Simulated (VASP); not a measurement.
**Run report: CsH, geometry relaxation (part 1 of 2)**

- system: CsH (Pm-3m, 2 atoms in the cell)
- method: Kohn-Sham DFT of a periodic cell, BLYP with D3(BJ), VASP PAW PBE potentials, soft, no spin polarisation (VASP 6.6.1)

The structure derives from a Materials Project entry. Some settings of this run were made unusual or wrong on purpose.

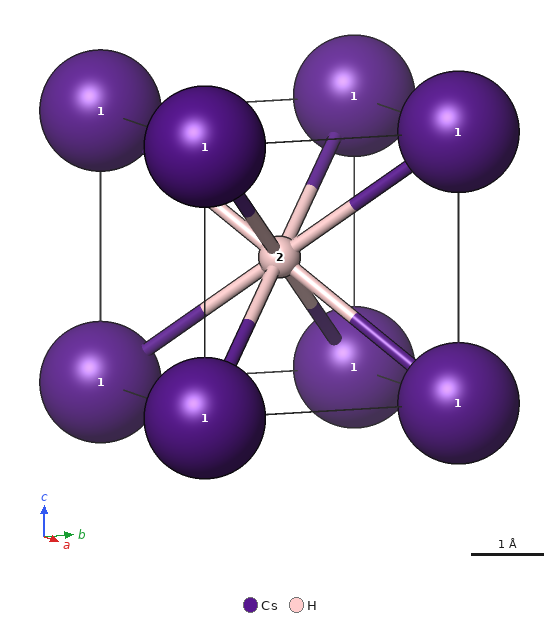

*The starting structure (ball-and-stick view of the cell of the calculation, seen slightly off an axis; atoms are numbered from 1 in the order of the input).*

Near neighbours in the crystal (not all of them lie inside the picture): Cs has 8 H at 3.31 Å; H has 8 Cs at 3.31 Å.

## INCAR
```
SYSTEM = CsH
PREC = Low ; ENCUT = 220
EDIFF = 1E-6 ; ISMEAR = -1
SIGMA = 0.1 ; LREAL = .FALSE.
LASPH = .TRUE. ; NELM = 84
ALGO = Fast ; ISIF = 3
LWAVE = .FALSE. ; LCHARG = .FALSE.
GGA = B5 ; ALDAX = 1.0
AGGAX = 1.0 ; AGGAC = 1.0
ALDAC = 0.0 ; IVDW = 12
VDW_S6 = 1.0 ; VDW_S8 = 2.6996
VDW_A1 = 0.4298 ; VDW_A2 = 4.2359
IBRION = 2 ; NSW = 30
EDIFFG = -0.02
```

## KPOINTS
```
Automatic mesh
0
G
  7 7 7
  0 0 0
```

## POSCAR
```
Cs H 
 1.0000000000000000
     3.8184085400000001    0.0000000000000000    0.0000000000000000
     0.0000000000000000    3.8184085400000001    0.0000000000000000
     0.0000000000000000    0.0000000000000000    3.8184085400000001
 Cs  H  
   1   1
Cartesian
  0.0000000000000000  0.0000000000000000  0.0000000000000000
  1.9092042700000000  1.9092042700000000  1.9092042700000000
```

Command:
```bash
ase convert -i cif -o vasp CsH.cif POSCAR
cat potpaw_PBE.64/Cs_sv/POTCAR potpaw_PBE.64/H_s/POTCAR > POTCAR
mpirun -np 1 vasp_std > vasp.out
```

## OSZICAR
```
N       E                     dE             d eps       ncg     rms          rms(c)
DAV:   1     0.299882678994E+02    0.29988E+02   -0.28844E+03   360   0.503E+02
DAV:   2    -0.338331602291E+01   -0.33372E+02   -0.32435E+02   434   0.103E+02
DAV:   3    -0.499136096582E+01   -0.16080E+01   -0.16076E+01   396   0.269E+01
DAV:   4    -0.500083190860E+01   -0.94709E-02   -0.94707E-02   556   0.228E+00
DAV:   5    -0.500083871964E+01   -0.68110E-05   -0.68110E-05   416   0.479E-02    0.381E+00
RMM:   6    -0.424904753742E+01    0.75179E+00   -0.54466E-01   360   0.302E+00    0.162E+00
RMM:   7    -0.409282102218E+01    0.15623E+00   -0.67095E-01   378   0.317E+00    0.692E-01
RMM:   8    -0.410811286561E+01   -0.15292E-01   -0.53788E-02   360   0.117E+00    0.438E-01
RMM:   9    -0.409568935917E+01    0.12424E-01   -0.25183E-02   360   0.646E-01    0.504E-02
RMM:  10    -0.409609872567E+01   -0.40937E-03   -0.29966E-03   369   0.258E-01    0.201E-02
RMM:  11    -0.409614957973E+01   -0.50854E-04   -0.31804E-04   360   0.950E-02    0.628E-03
RMM:  12    -0.409616205005E+01   -0.12470E-04   -0.10300E-04   353   0.380E-02    0.809E-03
RMM:  13    -0.409616128778E+01    0.76227E-06   -0.12199E-05   282   0.146E-02    0.488E-03
RMM:  14    -0.409616111973E+01    0.16805E-06   -0.45521E-06   276   0.976E-03
   1 F= -.47481175E+01 E0= -.47481174E+01  d E =-.474812E+01
       N       E                     dE             d eps       ncg     rms          rms(c)
DAV:   1    -0.411081865228E+01   -0.14657E-01   -0.49351E-01   398   0.437E+00    0.627E-01
RMM:   2    -0.409350965415E+01    0.17309E-01   -0.19241E-02   369   0.844E-01    0.306E-01
RMM:   3    -0.408835442445E+01    0.51552E-02   -0.22266E-02   376   0.940E-01    0.669E-02
RMM:   4    -0.408837609276E+01   -0.21668E-04   -0.95914E-04   360   0.271E-01    0.368E-02
RMM:   5    -0.408839338969E+01   -0.17297E-04   -0.19184E-04   370   0.104E-01    0.146E-02
RMM:   6    -0.408839076507E+01    0.26246E-05   -0.20364E-05   342   0.337E-02    0.125E-02
RMM:   7    -0.408838960553E+01    0.11595E-05   -0.92023E-06   352   0.232E-02    0.798E-03
RMM:   8    -0.408839028723E+01   -0.68171E-06   -0.77375E-07   246   0.709E-03
   2 F= -.47528102E+01 E0= -.47528102E+01  d E =-.469276E-02
       N       E                     dE             d eps       ncg     rms          rms(c)
DAV:   1    -0.417451964571E+01   -0.86130E-01   -0.24712E+00   360   0.987E+00    0.141E+00
RMM:   2    -0.408669860386E+01    0.87821E-01   -0.92618E-02   365   0.188E+00    0.680E-01
RMM:   3    -0.406183430533E+01    0.24864E-01   -0.10880E-01   373   0.209E+00    0.149E-01
RMM:   4    -0.406193105754E+01   -0.96752E-04   -0.48477E-03   360   0.621E-01    0.858E-02
RMM:   5    -0.406199216949E+01   -0.61112E-04   -0.86014E-04   368   0.227E-01    0.289E-02
RMM:   6    -0.406199108644E+01    0.10830E-05   -0.99194E-05   359   0.734E-02    0.279E-02
RMM:   7    -0.406198779114E+01    0.32953E-05   -0.34132E-05   361   0.465E-02    0.219E-02
RMM:   8    -0.406198946489E+01   -0.16737E-05   -0.37745E-06   278   0.161E-02    0.583E-03
RMM:   9    -0.406198944352E+01    0.21374E-07   -0.80595E-07   247   0.674E-03
   3 F= -.47549696E+01 E0= -.47549696E+01  d E =-.685213E-02
       N       E                     dE             d eps       ncg     rms          rms(c)
DAV:   1    -0.408344542047E+01   -0.21456E-01   -0.25136E-01   364   0.309E+00    0.448E-01
RMM:   2    -0.407450579053E+01    0.89396E-02   -0.99136E-03   374   0.609E-01    0.216E-01
RMM:   3    -0.407193500263E+01    0.25708E-02   -0.11084E-02   377   0.666E-01    0.457E-02
RMM:   4    -0.407192974672E+01    0.52559E-05   -0.47810E-04   360   0.191E-01    0.261E-02
RMM:   5    -0.407192903968E+01    0.70704E-06   -0.85837E-05   369   0.716E-02    0.875E-03
RMM:   6    -0.407193095744E+01   -0.19178E-05   -0.10544E-05   315   0.232E-02    0.887E-03
RMM:   7    -0.407193154657E+01   -0.58913E-06   -0.26838E-06   275   0.134E-02
   4 F= -.47555717E+01 E0= -.47555717E+01  d E =-.745427E-02
```

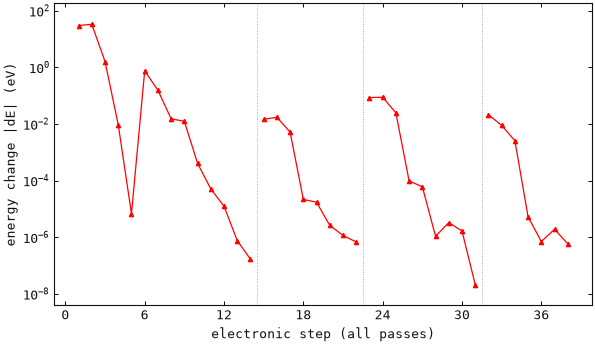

*Convergence of the self-consistent field: energy change |dE| against the electronic step. Each stretch between dotted lines is the SCF of one geometry step of a relaxation.*

The 4 ionic steps take 7 to 14 electronic steps each. The density is held fixed in the first few steps, and dE rises again when its update begins.

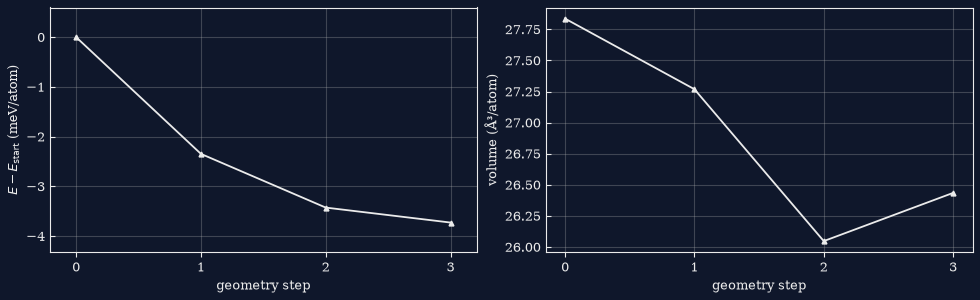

*Progress of the relaxation, step by step (steps are counted from 0).*

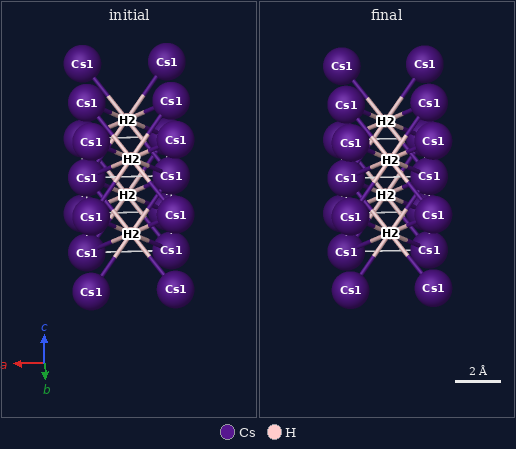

*Before (left) and after (right) the relaxation, at one scale (ball-and-stick view of the cell of the calculation, repeated 1 × 2 × 2, seen at an oblique angle).*

No atom moves by more than 0.005 Å relative to the cell. Cell: a = b = c 3.818 → 3.753 Å (−1.7 %). Volume −5.0 %. Among the contacts that change: Cs1–H2 3.307 → 3.250 Å. The space group stays Pm-3m (No. 221). The energy falls by 3.7 meV per atom in 3 geometry steps. All forces vanish by symmetry, so only the cell relaxes. (Atoms are counted from 1 in the order of the input.)

## Parts of OUTCAR
```
SYSTEM = CsH
   PREC = Low
   ENCUT = 220
   EDIFF = 1E-6
   ISMEAR = -1
   LREAL = .FALSE.
   LASPH = .TRUE.
   NELM = 84
   ISIF = 3
   GGA = B5
   IVDW = 12
   VDW_S6 = 1.0
   VDW_S8 = 2.6996
   VDW_A1 = 0.4298
   VDW_A2 = 4.2359
   IBRION = 2
   NSW = 30
   EDIFFG = -0.02
     VDW_S6 = 1
     VDW_S8 = 2.7
     VDW_A1 = 0.43
     VDW_A2 = 4.236
 IVDW          = 12
 VDW_S6        =  1.00000000  s6, scaling of the dipole-dipole dispersion
 VDW_S8        =  2.69960000  s8, scaling of the dipole-quadrupole dispersion
 VDW_A1        =  0.42980000  a1, scaling of the critical radii
 VDW_A2        =  4.23590000  a2, offset of the critical radii
 VDW_RADIUS    = 50.20216178  two-body interaction cutoff (in Angstroms)
 VDW_CNRADIUS  = 21.16708996  CN, coordination number cutoff (in Angstroms)

 ion  position               nearest neighbor table
   1  0.000  0.000  0.000-
   2  0.500  0.500  0.500-

  LATTYP: Found a simple cubic cell.
 ALAT       =     3.8184085400

  Lattice vectors:

 A1 = (   3.8184085400,   0.0000000000,   0.0000000000)
 A2 = (   0.0000000000,   3.8184085400,   0.0000000000)
 A3 = (   0.0000000000,   0.0000000000,   3.8184085400)

Analysis of symmetry for initial positions (statically):
=====================================================================
 Subroutine PRICEL returns:
 Original cell was already a primitive cell.

 Routine SETGRP: Setting up the symmetry group for a
 simple cubic supercell.

 Subroutine GETGRP returns: Found 48 space group operations
 (whereof 48 operations were pure point group operations)
 out of a pool of 48 trial point group operations.

The static configuration has the point symmetry O_h .

Analysis of symmetry for dynamics (positions and initial velocities):
=====================================================================
 Subroutine PRICEL returns:
 Original cell was already a primitive cell.

 Routine SETGRP: Setting up the symmetry group for a
 simple cubic supercell.

 Subroutine GETGRP returns: Found 48 space group operations
 (whereof 48 operations were pure point group operations)
 out of a pool of 48 trial point group operations.

The dynamic configuration has the point symmetry O_h .

 Subroutine INISYM returns: Found 48 space group operations
 (whereof 48 operations are pure point group operations),
 and found     1 'primitive' translations

----------------------------------------------------------------------------------------

                                     Primitive cell

  volume of cell :      55.6733

  direct lattice vectors                    reciprocal lattice vectors
     3.818408540  0.000000000  0.000000000     0.261889211  0.000000000  0.000000000
     0.000000000  3.818408540  0.000000000     0.000000000  0.261889211  0.000000000
     0.000000000  0.000000000  3.818408540     0.000000000  0.000000000  0.261889211

  length of vectors
     3.818408540  3.818408540  3.818408540     0.261889211  0.261889211  0.261889211

  position of ions in fractional coordinates (direct lattice)
     0.000000000  0.000000000  0.000000000
     0.500000000  0.500000000  0.500000000

  ion indices of the primitive-cell ions
   primitive index   ion index
                 1           1
                 2           2

----------------------------------------------------------------------------------------

 KPOINTS: Automatic mesh

Automatic generation of k-mesh.
 Grid dimensions read from file:
 generate k-points for:    7    7    7

 Generating k-lattice:

  Cartesian coordinates                     Fractional coordinates (reciprocal lattice)
     0.037412744  0.000000000  0.000000000     0.142857143  0.000000000  0.000000000
     0.000000000  0.037412744  0.000000000     0.000000000  0.142857143  0.000000000
     0.000000000  0.000000000  0.037412744     0.000000000  0.000000000  0.142857143

  Length of vectors
     0.037412744  0.037412744  0.037412744

  Shift w.r.t. Gamma in fractional coordinates (k-lattice)
     0.000000000  0.000000000  0.000000000

 Subroutine IBZKPT returns following result:
 ===========================================

 Found     20 irreducible k-points:

 Following reciprocal coordinates:
            Coordinates               Weight
  0.000000  0.000000  0.000000      1.000000
  0.142857  0.000000  0.000000      6.000000
  0.285714  0.000000  0.000000      6.000000
  0.428571  0.000000  0.000000      6.000000
  0.142857  0.142857  0.000000     12.000000
  0.285714  0.142857  0.000000     24.000000
  0.428571  0.142857  0.000000     24.000000
  0.285714  0.285714  0.000000     12.000000
  0.428571  0.285714  0.000000     24.000000
  0.428571  0.428571  0.000000     12.000000
  0.142857  0.142857  0.142857      8.000000
  0.285714  0.142857  0.142857     24.000000
  0.428571  0.142857  0.142857     24.000000
  0.285714  0.285714  0.142857     24.000000
  0.428571  0.285714  0.142857     48.000000
  0.428571  0.428571  0.142857     24.000000
  0.285714  0.285714  0.285714      8.000000
  0.428571  0.285714  0.285714     24.000000
  0.428571  0.428571  0.285714     24.000000
  0.428571  0.428571  0.428571      8.000000
   k-points           NKPTS =     20   k-points in BZ     NKDIM =     20   number of bands    NBANDS=      9
   number of dos      NEDOS =    301   number of ions     NIONS =      2
   total plane-waves  NPLWV =   2744
   dimension x,y,z NGX =    14 NGY =   14 NGZ =   14
   dimension x,y,z NGXF=    18 NGYF=   18 NGZF=   18
   ions per type =               1   1
   NGX,Y,Z   is equivalent  to a cutoff of   6.10,  6.10,  6.10 a.u.
   NGXF,Y,Z  is equivalent  to a cutoff of   7.84,  7.84,  7.84 a.u.
 SYSTEM =  CsH
   PREC   = low       normal or accurate (medium, high low for compatibility)
   ISTART =      0    job   : 0-new  1-cont  2-samecut
   ICHARG =      2    charge: 1-file 2-atom 10-const
   ISPIN  =      1    spin polarized calculation?
   LNONCOLLINEAR =      F non collinear calculations
   LSORBIT =      F    spin-orbit coupling
   LASPH  =      T    aspherical Exc in radial PAW
   ENCUT  =  220.0 eV  16.17 Ry    4.02 a.u.   4.62  4.62  4.62*2*pi/ulx,y,z
   NELM   =     84;   NELMIN=  2; NELMDL= -5     # of ELM steps
   EDIFF  = 0.1E-05   stopping-criterion for ELM
   LREAL  =      F    real-space projection
   EDIFFG = -.2E-01   stopping-criterion for IOM
   NSW    =     30    number of steps for IOM
   IBRION =      2    ionic relax: 0-MD 1-quasi-New 2-CG
   NFREE  =      1    steps in history (QN), initial steepest desc. (CG)
   ISIF   =      3    stress and relaxation
   ISYM   =      2    0-nonsym 1-usesym 2-fastsym
   POTIM  = 0.5000    time-step for ionic-motion
   TEBEG  =    0.0;   TEEND  =   0.0 temperature during run
   PSTRESS=    0.0 pullay stress
   NELECT =      10.0000    total number of electrons
   NUPDOWN=      -1.0000    fix difference up-down
   EMIN   =  10.00;   EMAX   =-10.00  energy-range for DOS
   EFERMI =   0.00;   METHOD = LEGACY
   ISMEAR =    -1;   SIGMA  =   0.10  broadening in eV -4-tet -1-fermi 0-gaus
   EFERMI_NEDOS =   21; number of points for ismear=-14 and -15
   IALGO  =     68    algorithm
   IMIX   =      4    mixing-type and parameters
     AMIX     =   0.40;   BMIX     =  1.00
     AMIX_MAG =   1.60;   BMIX_MAG =  1.00
  volume/ion in A,a.u.               =      27.84       187.85
  Fermi-wavevector in a.u.,A,eV,Ry     =   0.923689  1.745519 11.608509  0.853201
  Thomas-Fermi vector in A             =   2.049353
   LORBIT       =      0    0 simple, 1 ext, 2 COOP (PROOUT), +10 PAW based schemes
   GGA     = B5    functional components
   LHFCALC =     F    Hartree Fock is set to
   AEXX    =    0.0000 exact exchange contribution
   IVDW    =    12    specifies the selected vdW correction
   LEPSILON=     F    determine dielectric tensor
   LRPA    =     F    only Hartree local field effects (RPA)
 conjugate gradient relaxation of ions
 non-spin polarized calculation
 RMM-DIIS sequential band-by-band and
  energy-cutoff  :      220.00
  volume of cell :       55.67
 maximum number of plane-waves:       437
```

Timing: the BLYP+D3(BJ) cell relaxation behind this (2 atoms in its input) took 22 s of wall time on one MPI rank of Intel Xeon Platinum 8259CL (Skylake/Cascade Lake). The host was shared with other jobs.
